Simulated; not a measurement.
Ti₃AlC: single-point calculation (part 1 of 2)

System: Ti₃AlC (interface cell, 30 atoms in the cell).
Method: DFT PBEsol, scalar-relativistic, plane waves, PAW, no spin polarisation.

The structure derives from a Materials Project entry. It belongs to a series of runs on one base structure; here: symmetric tilt boundary Sigma 3 (1 1 1), mirror on a plane, shift [0, 0], relaxed, on a denser mesh. Figures and captions count atoms from 1; the log counts them from 0 in places.

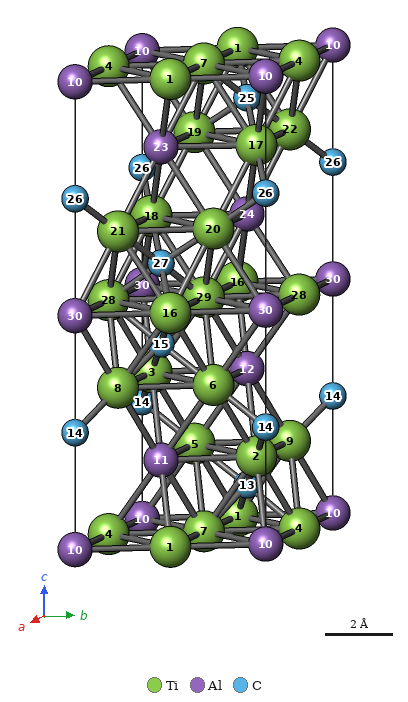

Figure 1. The structure (ball-and-stick view of the cell of the calculation, seen slightly off an axis; atoms are numbered from 1 in the order of the input). An atom can appear more than once, as a periodic image. Near neighbours in the periodic cell (some may lie outside the picture): Ti has 4 Al at 2.91 to 2.95 Å, 2 C at 2.05 to 2.10 Å and 8 Ti at 2.92 to 2.94 Å; Al has 12 Ti at 2.91 to 2.95 Å; C has 6 Ti at 2.05 to 2.10 Å.

### Input
```yaml
crystal:
  lattice:
    - [5.8560251001, 0.0, 0.0]
    - [-2.9280125501, 5.0714665019, 0.0]
    - [0.0, 0.0, 14.3785353181]
  atoms:
    - { symbol: Ti, position: [-0.0003122549, 0.4998438726, 1.0] }
    - { symbol: Ti, position: [0.6670952583, 0.8335476291, 0.1670965794] }
    - { symbol: Ti, position: [0.3329047417, 0.1664523709, 0.3329034206] }
    - { symbol: Ti, position: [0.5001561274, 0.0003122549, 0.0] }
    - { symbol: Ti, position: [0.1664523709, 0.3329047417, 0.1670965794] }
    - { symbol: Ti, position: [0.8335476291, 0.6670952583, 0.3329034206] }
    - { symbol: Ti, position: [0.5001561274, 0.4998438726, 0.0] }
    - { symbol: Ti, position: [0.8335476291, 0.1664523709, 0.3329034206] }
    - { symbol: Ti, position: [0.1664523709, 0.8335476291, 0.1670965794] }
    - { symbol: Al, position: [0.0, 0.0, 0.0] }
    - { symbol: Al, position: [0.6666666667, 0.3333333333, 0.1652167258] }
    - { symbol: Al, position: [0.3333333333, 0.6666666667, 0.3347832742] }
    - { symbol: C, position: [0.3333333333, 0.6666666667, 0.0861495249] }
    - { symbol: C, position: [0.0, 0.0, 0.25] }
    - { symbol: C, position: [0.6666666667, 0.3333333333, 0.4138504751] }
    - { symbol: Ti, position: [0.0003122549, 0.5001561274, 0.5] }
    - { symbol: Ti, position: [0.6670952583, 0.8335476291, 0.8329034206] }
    - { symbol: Ti, position: [0.3329047417, 0.1664523709, 0.6670965794] }
    - { symbol: Ti, position: [0.1664523709, 0.3329047417, 0.8329034206] }
    - { symbol: Ti, position: [0.8335476291, 0.6670952583, 0.6670965794] }
    - { symbol: Ti, position: [0.8335476291, 0.1664523709, 0.6670965794] }
    - { symbol: Ti, position: [0.1664523709, 0.8335476291, 0.8329034206] }
    - { symbol: Al, position: [0.6666666667, 0.3333333333, 0.8347832742] }
    - { symbol: Al, position: [0.3333333333, 0.6666666667, 0.6652167258] }
    - { symbol: C, position: [0.3333333333, 0.6666666667, 0.9138504751] }
    - { symbol: C, position: [0.0, 0.0, 0.75] }
    - { symbol: C, position: [0.6666666667, 0.3333333333, 0.5861495249] }
    - { symbol: Ti, position: [0.4998438726, -0.0003122549, 0.5] }
    - { symbol: Ti, position: [0.4998438726, 0.5001561274, 0.5] }
    - { symbol: Al, position: [1.0, 0.0, 0.5] }
basis:
  ecutwfc: 420
kpoints:
  mp_grid: { grid: [9, 9, 6] }
hamiltonian:
  xc: pbesol
scf:
  occupations: { method: gaussian, width: 0.1 }
output:
  forces: true
  stress: true
  eigenvalues: true
  write_density: true
  write_potential: true
  elf: true
  volumetric_format: npy
```

Machine: 4 threads of Intel Xeon @ 2.50GHz (Skylake/Cascade Lake), 32 GiB of memory available, shared host.

Launch command:
```bash
dft run input.yaml --threads 4 --pin off --max-ram 11264MiB --backend cpu --events-out ev --progress --plain --runs-dir out
```

### What the program printed
```
Engine: dft, x86_64-unknown-linux-gnu
Pseudopotentials: kind: paw
Pseudopotential: Ti, paw, valence charge 12, recommended cutoff 420 eV (normal), Ti.paw
Pseudopotential: Al, paw, valence charge 3, recommended cutoff 420 eV (normal), Al.paw
Pseudopotential: C, paw, valence charge 4, recommended cutoff 420 eV (normal), C.paw
Functional definition: PBEsol
  exchange = pbesol_x
  correlation = pbesol_c
Crystal: 30 atoms, lattice volume = 427.023 Å³
Basis set: ecut = 420 eV, 8305 PW (Γ), exchange–correlation on 80×80×200 points (8 copies of the dense FFT grid, shifted against one another)
Bands: 159, of which v1, the nominal top of the filled ones, is band 129 counted from 1 (128 counted from 0)
Symmetry: 24 space group operations
Space group: P63/mmc (ITA 194), of the structure as read, at distance tolerance 7.5e-5 Å
k-points: 48 of 486
Non-local potential: Ti, projectors of the file, l = 0: 3, l = 1: 2, l = 2: 3, l = 3: 1
Non-local potential: Al, projectors of the file, l = 0: 2, l = 1: 2, l = 2: 1
Non-local potential: C, projectors of the file, l = 0: 2, l = 1: 2, l = 2: 1
PAW form: soft (Blöchl's): semilocal exchange-correlation on the pseudo side does not see the compensation charge
PAW frozen core: Ti, regenerated for the run's functional, and the local potential with it (the file was generated under x = pbe(κ = 0.804, μ = 0.2195149727645171), c = pbe(β = 0.06672455060314922))
PAW frozen core: Al, regenerated for the run's functional, and the local potential with it (the file was generated under x = pbe(κ = 0.804, μ = 0.2195149727645171), c = pbe(β = 0.06672455060314922))
PAW frozen core: C, regenerated for the run's functional, and the local potential with it (the file was generated under x = pbe(κ = 0.804, μ = 0.2195149727645171), c = pbe(β = 0.06672455060314922))
PAW one-centre angular grid: Ti, 590 points (default); XC on 64 Gauss nodes
PAW one-centre angular grid: Al, 110 points (default); XC on 64 Gauss nodes
PAW one-centre angular grid: C, 110 points (default); XC on 64 Gauss nodes
Initial density: superposition of atomic densities (neutral atoms: chi_scale 0, normalization atom), corrected by the library's trained network
Initial wavefunctions: pseudopotential atomic-orbital guess
Functional: x = pbesol(κ = 0.804, μ = 0.12345679012345678), c = pbesol(β = 0.046)
SCF iter   1: F=—  HF=-49176.661888 eV  |F-HF|=—  |Δ(HF+E_count)|=         —  Δρ=8.26e-3  dr2=3.97e-1  ethr=1.77e-3  ⟨swp⟩=5.1  Hψ=30095  notcnv=0
preconditioner: auto → Kerker (q_TF=auto, 2.509 Å⁻¹)  [metal: Δε(μ)=0.004 eV  Ē_g=4.640 eV  σ=0.100 eV  W_gap=0.02  n_scr=100 (ndim 8)  ℏωp=19.2 eV  f_vac=0.000  D(μ)=19.19/eV (n_scr^D=174)]
SCF iter   2: F=—  HF=-49176.581673 eV  |F-HF|=—  |Δ(HF+E_count)|=   8.02e-2  Δρ=3.53e-3  dr2=6.84e-2  ethr=1.54e-4  ⟨swp⟩=2.0  Hψ=10528  notcnv=0
SCF iter   3: F=—  HF=-49176.567327 eV  |F-HF|=—  |Δ(HF+E_count)|=   1.43e-2  Δρ=7.38e-4  dr2=2.26e-3  ethr=2.65e-5  ⟨swp⟩=2.0  Hψ=9626  notcnv=0
SCF iter   4: F=—  HF=-49176.566998 eV  |F-HF|=—  |Δ(HF+E_count)|=   3.29e-4  Δρ=3.13e-4  dr2=3.61e-4  ethr=8.78e-7  ⟨swp⟩=2.0  Hψ=9297  notcnv=0
SCF iter   5: F=—  HF=-49176.566924 eV  |F-HF|=—  |Δ(HF+E_count)|=   7.44e-5  Δρ=5.56e-5  dr2=2.08e-5  ethr=1.40e-7  ⟨swp⟩=2.0  Hψ=9523  notcnv=0
SCF iter   6: F=—  HF=-49176.566785 eV  |F-HF|=—  |Δ(HF+E_count)|=   1.39e-4  Δρ=1.50e-5  dr2=1.39e-6  ethr=8.08e-9  ⟨swp⟩=2.0  Hψ=9693  notcnv=0  defer=5
SCF iter   7: F=-49176.566784 eV  HF=-49176.566784 eV  |F-HF|=6.05e-8  |Δ(HF+E_count)|=   2.94e-7  Δρ=3.57e-6  dr2=8.14e-8  ethr=3.88e-11  ⟨swp⟩=12.3  Hψ=50350  notcnv=0
SCF 1 converged in 7 iterations: F = -49176.566784 eV  dr2 = 8.14e-8
  greatest PAW one-centre occupation: 0.999 electrons in one spin orbital (limit 2), on the Ti atom at site 28 (counted from 0), in its partial waves of l = 0
```

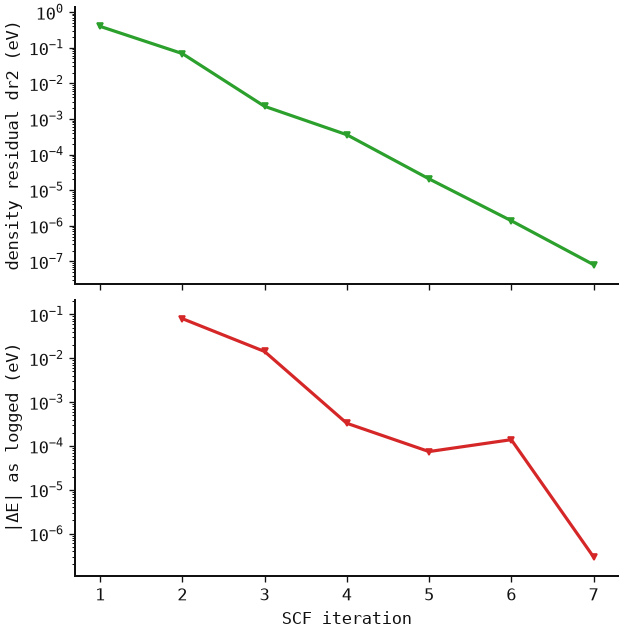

Figure 2. Convergence of the self-consistent field: density residual dr2 and size of the energy change against the SCF iteration. The residual falls at every step.

```
SCF converged after 7 iterations
Free energy (F): -49176.566784 eV
Harris-Foulkes:  -49176.566784 eV  (|F-HF|=6.05e-8)
Internal energy: -49176.469092 eV  (E = F + TS)
E sigma→0 (E₀):  -49176.517938 eV
Entropy (-TS):   -0.097692 eV (-3.256 meV/atom)
Fermi energy:    12.533877 eV
--- Per-component energies (eV) ---
  E_band       = -2780.463816
  E_kinetic    = 5598.767299
  E_local      = -18473.905419  (includes V_loc(G=0)·N_el)
  E_nonlocal   = 379.075430
  E_hartree    = 7790.645705
  E_xc         = -2281.119321
  E_vxc        = -2741.910981  (∫ρ·V_xc dr)
  E_paw        = -21701.154894  (= ΣΔE_a)
  E_vpaw       = -3123.780413  (= ΣTr[D̂ρ^β])
  E_aug_tail   = 0.001842  (compensation charges beyond the density's cutoff)
  E_ewald      = -20491.530090
  E_core_change = 2.750355  (= ΣΔE_core)
  E_smearing   = -0.097692  (= −TS)
  E_closure    = 0.000000  (closes the sum)
  Σ components = -49176.566784   (vs F -49176.566784, Δ=0.00e0)
--- Forces (eV/Å), atoms counted from 1 ---
  atom   1  Ti     0.00179305     0.00103522     0.00000000
  atom   2  Ti     0.00242966     0.00140276    -0.00173361
  atom   3  Ti    -0.00242966    -0.00140276     0.00173361
  atom   4  Ti     0.00000000    -0.00207044     0.00000000
  atom   5  Ti     0.00000000    -0.00280553    -0.00173361
  atom   6  Ti    -0.00000000     0.00280553     0.00173361
  atom   7  Ti    -0.00179305     0.00103522     0.00000000
  atom   8  Ti     0.00242966    -0.00140276     0.00173361
  atom   9  Ti    -0.00242966     0.00140276    -0.00173361
  atom  10  Al     0.00000000    -0.00000000     0.00000000
  atom  11  Al     0.00000000    -0.00000000     0.00053579
  atom  12  Al    -0.00000000     0.00000000    -0.00053579
  atom  13  C      0.00000000    -0.00000000     0.00129028
  atom  14  C      0.00000000    -0.00000000     0.00000000
  atom  15  C     -0.00000000     0.00000000    -0.00129028
  atom  16  Ti    -0.00179305    -0.00103522     0.00000000
  atom  17  Ti     0.00242966     0.00140276     0.00173361
  atom  18  Ti    -0.00242966    -0.00140276    -0.00173361
  atom  19  Ti     0.00000000    -0.00280553     0.00173361
  atom  20  Ti    -0.00000000     0.00280553    -0.00173361
  atom  21  Ti     0.00242966    -0.00140276    -0.00173361
  atom  22  Ti    -0.00242966     0.00140276     0.00173361
  atom  23  Al     0.00000000    -0.00000000    -0.00053579
  atom  24  Al    -0.00000000     0.00000000     0.00053579
  atom  25  C      0.00000000    -0.00000000    -0.00129028
  atom  26  C     -0.00000000    -0.00000000    -0.00000000
  atom  27  C     -0.00000000     0.00000000     0.00129028
  atom  28  Ti    -0.00000000     0.00207044     0.00000000
  atom  29  Ti     0.00179305    -0.00103522     0.00000000
  atom  30  Al    -0.00000000     0.00000000     0.00000000
  max |Σ_I F_I| component: 2.12e-17 eV/Å
--- Stress (GPa, compression-positive) ---
       -1.123378       0.000000       0.000000
        0.000000      -1.123378       0.000000
        0.000000       0.000000       0.005948
  P = ⅓ Tr σ = -0.7469 GPa (-7.469 kbar)
--- Band table (eV; the first three rows and the last of 48) ---
  k-point 0: bands = ["-44.1090", "-44.0995", "-44.0734", "-44.0567", "-44.0291", "-44.0291", "-44.0262", "-44.0262", "-44.0157", "-44.0094", "-44.0094", "-44.0085", "-44.0052", "-44.0052", "-43.9608", "-43.9608", "-43.9595", "-43.9595", "-20.8834", "-20.8702", "-20.7546", "-20.7425", "-20.6614", "-20.6613", "-20.6613", "-20.6523", "-20.6416", "-20.6413", "-20.6413", "-20.6258", "-20.6258", "-20.6185", "-20.6185", "-20.5696", "-20.5600", "-20.5600", "-20.5541", "-20.5461", "-20.5461", "-20.4440",
      "-20.4440", "-20.4388", "-20.4388", "-20.4023", "-20.3869", "-20.3869", "-20.3728", "-20.3616", "-20.3470", "-20.3401", "-20.3105", "-20.3105", "-20.3079", "-20.3079", "-20.2996", "-20.2937", "-20.2612", "-20.2504", "-20.2504", "-20.2401", "-20.2401", "-20.2343", "-20.2343", "-20.2282", "-20.2282", "-20.2216", "-20.2216", "-20.2209", "-20.1559", "-20.1559", "-20.1543", "-20.1543", "0.6751", "1.1004", "1.2845", "2.3098", "2.5499", "3.2898", "5.6197", "6.0151",
      "6.1328", "6.9490", "6.9985", "7.0022", "7.3485", "7.3485", "7.4163", "7.5941", "7.5941", "8.1175", "8.1175", "8.1219", "8.2297", "8.8022", "8.8022", "9.4073", "9.4073", "9.7884", "9.9218", "10.1807", "10.1807", "10.2775", "10.4550", "10.5140", "10.5140", "10.6634", "10.6634", "10.6823", "10.7728", "10.7728", "10.7889", "10.9174", "10.9419", "10.9419", "10.9517", "10.9517", "11.0163", "11.0163", "11.1185", "11.1831",
      "11.1831", "11.2466", "11.4909", "11.4909", "11.5935", "11.5935", "12.4817", "12.4817", "12.6711", "12.6711", "12.7449", "12.7605", "12.7605", "13.0136", "13.0727", "13.1248", "13.1248", "13.1310", "13.1310", "13.1790", "13.1790", "13.2434", "13.3399", "13.5425", "13.5802", "13.5932", "13.8462", "13.8462", "13.8511", "13.8511", "13.9849", "14.0563", "14.0563", "14.0810", "14.0810", "14.1210", "14.1210", "14.4250", "14.4250"]
```
